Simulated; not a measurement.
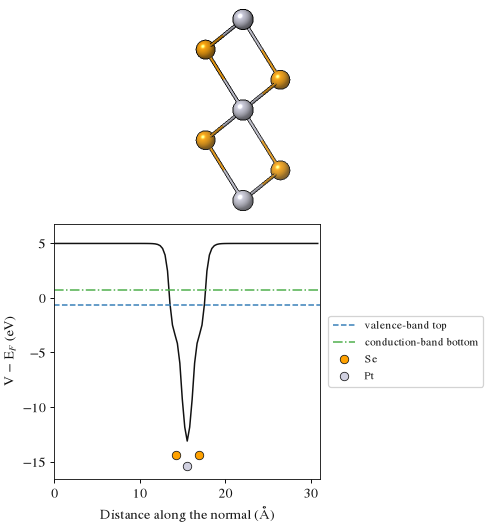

What does the plot show?

Plane-averaged electrostatic potential energy of an electron across the slab; circles at the bottom mark the heights of the atoms (positions after relaxation). The structure is drawn too. System: PtSe2 (slab), 3 atoms in the cell. Level of theory: DFT PBE+D3(BJ), scalar-relativistic, plane waves, PAW, no spin polarisation, 9×9×1 k mesh, 420 eV cutoff.

From the vacuum level at the right face the ionisation potential is 5.65 eV and the electron affinity 4.29 eV; the left face gives the same. The slab's gap, their difference before rounding, is 1.36 eV. The two vacuum levels agree, so the slab has no net dipole along its normal. The outermost atoms are 2.6 Å apart, which leaves 28.5 Å of vacuum in a cell 31.1 Å high.

Spin-orbit coupling is left out, which matters for Pt.

Run time: the PBE+D3(BJ) cell relaxation behind this (3 atoms in its input) needed 15 s on 4 threads of Arm Neoverse V1, with a peak memory of 0.76 GiB. The host was shared, so the time is rough. The program was a development build.
